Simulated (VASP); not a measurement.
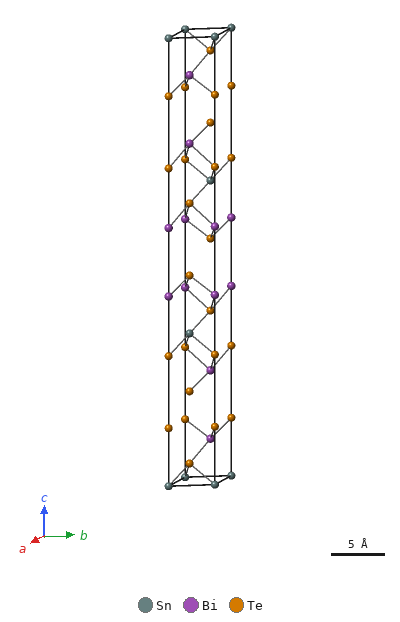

The starting structure (ball-and-stick view of the cell 3 times as large as that of the calculation, set on its symmetry axes, seen slightly off an axis). Near neighbours in the crystal (not all of them lie inside the picture): Sn has 6 Te at 3.17 Å; Bi has 6 Te at 3.07 to 3.29 Å; Te has 3 Bi at 3.07 Å; Te has 3 Bi at 3.29 Å and 3 Sn at 3.17 Å.

Geometry relaxation, with input and output: SnBi2Te4 (part 1 of 2)

SnBi2Te4 (R-3m, 7 atoms in the cell), computed with Kohn-Sham DFT of a periodic cell, PBEsol, VASP PAW PBE potentials, recommended (VASP 6.6.1).

The structure derives from a Materials Project entry. The run did not end well.

## INCAR
```
SYSTEM = SnBi2Te4
ALGO     = Normal         ! electronic algorithm
EDIFF    = 1E-6           ! SCF threshold, eV
EDIFFG   = -0.01          ! ionic threshold
ENCUT    = 600            ! plane-wave cutoff, eV
GGA      = PS             ! functional
IBRION   = 2              ! ionic algorithm
ISIF     = 3              ! what is computed and relaxed
ISMEAR   = 0              ! smearing method
KPAR     = 2            
LASPH    = .TRUE.         ! aspherical terms in the spheres
LCHARG   = .FALSE.        ! write CHGCAR
LREAL    = .FALSE.        ! projectors in reciprocal space
LWAVE    = .FALSE.        ! write WAVECAR
NELM     = 80             ! most SCF steps
NSW      = 90             ! ionic steps
PREC     = Accurate       ! precision mode
SIGMA    = 0.03           ! smearing width, eV
```

## KPOINTS
```
k-points
0
G
  9 9 7
  0 0 0
```

## POSCAR
```
SnBi2Te4
1.0
    2.2195336700      1.2814483600     14.4552913500
   -2.2195336700      1.2814483600     14.4552913500
    0.0000000000     -2.5628967200     14.4552913500
Sn Bi Te
1 2 4
Direct
    0.0000000000      0.0000000000      0.0000000000
    0.5763356700      0.5763356700      0.5763356700
    0.4236643300      0.4236643300      0.4236643300
    0.8706154700      0.8706154700      0.8706154700
    0.7095429800      0.7095429800      0.7095429800
    0.2904570200      0.2904570200      0.2904570200
    0.1293845300      0.1293845300      0.1293845300
```

Machine: 2 threads of AMD EPYC (Zen 5), 450 GiB of memory available, shared host.

Launched with:
```bash
cat potpaw_PBE.64/Sn_d/POTCAR potpaw_PBE.64/Bi_d/POTCAR potpaw_PBE.64/Te/POTCAR > POTCAR
mpirun -np 2 vasp_std > vasp.out
```

## OSZICAR
```
N       E                     dE             d eps       ncg     rms          rms(c)
DAV:   1     0.696850806083E+03    0.69685E+03   -0.32918E+04 12808   0.190E+03
DAV:   2     0.725047953247E+02   -0.62435E+03   -0.61291E+03 12936   0.484E+02
DAV:   3    -0.232189446236E+02   -0.95724E+02   -0.93559E+02 15624   0.187E+02
DAV:   4    -0.287100525417E+02   -0.54911E+01   -0.54558E+01 15256   0.448E+01
DAV:   5    -0.289473731212E+02   -0.23732E+00   -0.23713E+00 19032   0.971E+00    0.789E+00
DAV:   6    -0.285536616677E+02    0.39371E+00   -0.86324E-01 15768   0.531E+00    0.582E+00
DAV:   7    -0.285601006184E+02   -0.64390E-02   -0.51742E-01 16432   0.276E+00    0.113E+00
DAV:   8    -0.285515641928E+02    0.85364E-02   -0.14808E-01 14744   0.165E+00    0.729E-01
DAV:   9    -0.285498232333E+02    0.17410E-02   -0.16365E-02 14984   0.663E-01    0.487E-01
DAV:  10    -0.285499746222E+02   -0.15139E-03   -0.39568E-03 17104   0.313E-01    0.100E-01
DAV:  11    -0.285499425550E+02    0.32067E-04   -0.61295E-04 15288   0.109E-01    0.589E-02
DAV:  12    -0.285499453494E+02   -0.27945E-05   -0.12767E-04 14832   0.477E-02    0.308E-02
DAV:  13    -0.285499473201E+02   -0.19707E-05   -0.19154E-05 15992   0.207E-02    0.116E-02
DAV:  14    -0.285499461271E+02    0.11931E-05   -0.23285E-06 10368   0.862E-03    0.292E-03
DAV:  15    -0.285499460100E+02    0.11708E-06   -0.12442E-06  7768   0.464E-03
   1 F= -.28549946E+02 E0= -.28549946E+02  d E =-.285499E+02
       N       E                     dE             d eps       ncg     rms          rms(c)
DAV:   1    -0.298633207401E+02   -0.13134E+01   -0.33819E+01 15816   0.552E+01    0.643E+00
DAV:   2    -0.288097838248E+02    0.10535E+01   -0.21227E+00 15728   0.154E+01    0.261E+00
DAV:   3    -0.285854082844E+02    0.22438E+00   -0.68086E-01 16688   0.782E+00    0.581E-01
```

## Parts of OUTCAR
```
SYSTEM = SnBi2Te4
   EDIFF = 1E-6
   EDIFFG = -0.01
   ENCUT = 600
   GGA = PS
   IBRION = 2
   ISIF = 3
   ISMEAR = 0
   LASPH = .TRUE.
   LREAL = .FALSE.
   NELM = 80
   NSW = 90
   PREC = Accurate

 ion  position               nearest neighbor table
   1  0.000  0.000  0.000-   5 3.17   6 3.17   5 3.17   5 3.17   6 3.17   6 3.17
   2  0.576  0.576  0.576-   4 3.07   4 3.07   4 3.07   6 3.29   6 3.29   6 3.29
   3  0.424  0.424  0.424-   7 3.07   7 3.07   7 3.07   5 3.29   5 3.29   5 3.29
   4  0.871  0.871  0.871-   2 3.07   2 3.07   2 3.07
   5  0.710  0.710  0.710-   1 3.17   1 3.17   1 3.17   3 3.29   3 3.29   3 3.29
   6  0.290  0.290  0.290-   1 3.17   1 3.17   1 3.17   2 3.29   2 3.29   2 3.29
   7  0.129  0.129  0.129-   3 3.07   3 3.07   3 3.07

  LATTYP: Found a trigonal (rhomboedric) cell.
 ALAT       =    14.6807318491
 COS(alpha) =     0.9542850702

  Lattice vectors:

 A1 = (   2.2195336700,   1.2814483600,  14.4552913500)
 A2 = (  -2.2195336700,   1.2814483600,  14.4552913500)
 A3 = (   0.0000000000,  -2.5628967200,  14.4552913500)

Analysis of symmetry for initial positions (statically):
=====================================================================
 Subroutine PRICEL returns:
 Original cell was already a primitive cell.

 Routine SETGRP: Setting up the symmetry group for a
 trigonal (rhombohedral) supercell.

 Subroutine GETGRP returns: Found 12 space group operations
 (whereof 12 operations were pure point group operations)
 out of a pool of 12 trial point group operations.

The static configuration has the point symmetry D_3d.

Analysis of symmetry for dynamics (positions and initial velocities):
=====================================================================
 Subroutine PRICEL returns:
 Original cell was already a primitive cell.

 Routine SETGRP: Setting up the symmetry group for a
 trigonal (rhombohedral) supercell.

 Subroutine GETGRP returns: Found 12 space group operations
 (whereof 12 operations were pure point group operations)
 out of a pool of 12 trial point group operations.

The dynamic configuration has the point symmetry D_3d.

 Subroutine INISYM returns: Found 12 space group operations
 (whereof 12 operations are pure point group operations),
 and found     1 'primitive' translations

----------------------------------------------------------------------------------------

                                     Primitive cell

  volume of cell :     246.6840

  direct lattice vectors                    reciprocal lattice vectors
     2.219533670  1.281448360 14.455291350     0.225272546  0.130061165  0.023059607
    -2.219533670  1.281448360 14.455291350    -0.225272546  0.130061165  0.023059607
     0.000000000 -2.562896720 14.455291350     0.000000000 -0.260122330  0.023059607

  length of vectors
    14.680731849 14.680731849 14.680731849     0.261142436  0.261142436  0.261142436

  position of ions in fractional coordinates (direct lattice)
     0.000000000  0.000000000  0.000000000
     0.576335670  0.576335670  0.576335670
     0.423664330  0.423664330  0.423664330
     0.870615470  0.870615470  0.870615470
     0.709542980  0.709542980  0.709542980
     0.290457020  0.290457020  0.290457020
     0.129384530  0.129384530  0.129384530

  ion indices of the primitive-cell ions
   primitive index   ion index
                 1           1
                 2           2
                 3           3
                 4           4
                 5           5
                 6           6
                 7           7

----------------------------------------------------------------------------------------

 KPOINTS: k-points

Automatic generation of k-mesh.
 Grid dimensions read from file:
 generate k-points for:    9    9    7

 Generating k-lattice:

  Cartesian coordinates                     Fractional coordinates (reciprocal lattice)
     0.025030283  0.014451241  0.002562179     0.111111111 -0.000000000  0.000000000
    -0.025030283  0.014451241  0.002562179    -0.000000000  0.111111111  0.000000000
     0.000000000 -0.037160333  0.003294230     0.000000000  0.000000000  0.142857143

  Length of vectors
     0.029015826  0.029015826  0.037306062

  Shift w.r.t. Gamma in fractional coordinates (k-lattice)
     0.000000000  0.000000000  0.000000000

 -----------------------------------------------------------------------------
|                                                                             |
|           W    W    AA    RRRRR   N    N  II  N    N   GGGG   !!!           |
|           W    W   A  A   R    R  NN   N  II  NN   N  G    G  !!!           |
|           W    W  A    A  R    R  N N  N  II  N N  N  G       !!!           |
|           W WW W  AAAAAA  RRRRR   N  N N  II  N  N N  G  GGG   !            |
|           WW  WW  A    A  R   R   N   NN  II  N   NN  G    G                |
|           W    W  A    A  R    R  N    N  II  N    N   GGGG   !!!           |
|                                                                             |
|     Your reciprocal lattice and k-lattice belong to different lattice       |
|     classes:                                                                |
|                                                                             |
|        The reciprocal lattice is rhombohedral (trigonal),                   |
|        whereas your k-lattice is base-centered monoclinic.                  |
|                                                                             |
|     Results are often still useful ...                                      |
|                                                                             |
 -----------------------------------------------------------------------------

 WARNING: IBZKPT: internal override: KBLOWUP is changed to .FALSE.
      ... skipping the blow-up phase ...

 Subroutine IBZKPT returns following result:
 ===========================================

 Found    160 irreducible k-points:

 Following reciprocal coordinates:
            Coordinates               Weight
  0.000000  0.000000  0.000000      1.000000
  0.111111  0.000000  0.000000      4.000000
  0.222222 -0.000000  0.000000      4.000000
  0.333333 -0.000000  0.000000      4.000000
  0.444444 -0.000000  0.000000      4.000000
  0.111111  0.111111  0.000000      2.000000
  0.222222  0.111111  0.000000      4.000000
  0.333333  0.111111  0.000000      4.000000
  0.444444  0.111111  0.000000      4.000000
 -0.444444  0.111111  0.000000      4.000000
 -0.333333  0.111111  0.000000      4.000000
 -0.222222  0.111111 -0.000000      4.000000
 -0.111111  0.111111  0.000000      2.000000
  0.222222  0.222222  0.000000      2.000000
  0.333333  0.222222 -0.000000      4.000000
  0.444444  0.222222  0.000000      4.000000
 -0.444444  0.222222  0.000000      4.000000
 -0.333333  0.222222 -0.000000      4.000000
 -0.222222  0.222222  0.000000      2.000000
  0.333333  0.333333  0.000000      2.000000
  0.444444  0.333333  0.000000      4.000000
 -0.444444  0.333333  0.000000      4.000000
 -0.333333  0.333333  0.000000      2.000000
  0.444444  0.444444  0.000000      2.000000
 [... further k-points ...]
   k-points           NKPTS =    160   k-points in BZ     NKDIM =    160   number of bands    NBANDS=     40
   number of dos      NEDOS =    301   number of ions     NIONS =      7
   total plane-waves  NPLWV = ******
   dimension x,y,z NGX =   120 NGY =  120 NGZ =  120
   dimension x,y,z NGXF=   240 NGYF=  240 NGZF=  240
   ions per type =               1   2   4
   NGX,Y,Z   is equivalent  to a cutoff of  13.59, 13.59, 13.59 a.u.
   NGXF,Y,Z  is equivalent  to a cutoff of  27.18, 27.18, 27.18 a.u.
 SYSTEM =  SnBi2Te4
   PREC   = accura    normal or accurate (medium, high low for compatibility)
   ISTART =      0    job   : 0-new  1-cont  2-samecut
   ICHARG =      2    charge: 1-file 2-atom 10-const
   ISPIN  =      1    spin polarized calculation?
   LNONCOLLINEAR =      F non collinear calculations
   LSORBIT =      F    spin-orbit coupling
   LASPH  =      T    aspherical Exc in radial PAW
   ENCUT  =  600.0 eV  44.10 Ry    6.64 a.u.  29.32 29.32 29.32*2*pi/ulx,y,z
   NELM   =     80;   NELMIN=  2; NELMDL= -5     # of ELM steps
   EDIFF  = 0.1E-05   stopping-criterion for ELM
   LREAL  =      F    real-space projection
   EDIFFG = -.1E-01   stopping-criterion for IOM
   NSW    =     90    number of steps for IOM
   IBRION =      2    ionic relax: 0-MD 1-quasi-New 2-CG
   NFREE  =      1    steps in history (QN), initial steepest desc. (CG)
   ISIF   =      3    stress and relaxation
   ISYM   =      2    0-nonsym 1-usesym 2-fastsym
   POTIM  = 0.5000    time-step for ionic-motion
   TEBEG  =    0.0;   TEEND  =   0.0 temperature during run
   PSTRESS=    0.0 pullay stress
   NELECT =      68.0000    total number of electrons
   NUPDOWN=      -1.0000    fix difference up-down
   EMIN   =  10.00;   EMAX   =-10.00  energy-range for DOS
   EFERMI =   0.00;   METHOD = LEGACY
   ISMEAR =     0;   SIGMA  =   0.03  broadening in eV -4-tet -1-fermi 0-gaus
   EFERMI_NEDOS =   21; number of points for ismear=-14 and -15
   IALGO  =     38    algorithm
   IMIX   =      4    mixing-type and parameters
     AMIX     =   0.40;   BMIX     =  1.00
     AMIX_MAG =   1.60;   BMIX_MAG =  1.00
  volume/ion in A,a.u.               =      35.24       237.82
  Fermi-wavevector in a.u.,A,eV,Ry     =   1.065444  2.013398 15.444952  1.135172
  Thomas-Fermi vector in A             =   2.200996
   LORBIT       =      0    0 simple, 1 ext, 2 COOP (PROOUT), +10 PAW based schemes
   GGA     = PS    functional components
   LHFCALC =     F    Hartree Fock is set to
   AEXX    =    0.0000 exact exchange contribution
   IVDW    =     0    specifies the selected vdW correction
   LEPSILON=     F    determine dielectric tensor
   LRPA    =     F    only Hartree local field effects (RPA)
 conjugate gradient relaxation of ions
```

The PBEsol cell relaxation behind this (7 atoms in its input) was stopped at its time limit after 3.4 h of wall time on 2 MPI ranks of AMD EPYC 9R45 (Zen 5). The machine was shared with other jobs.
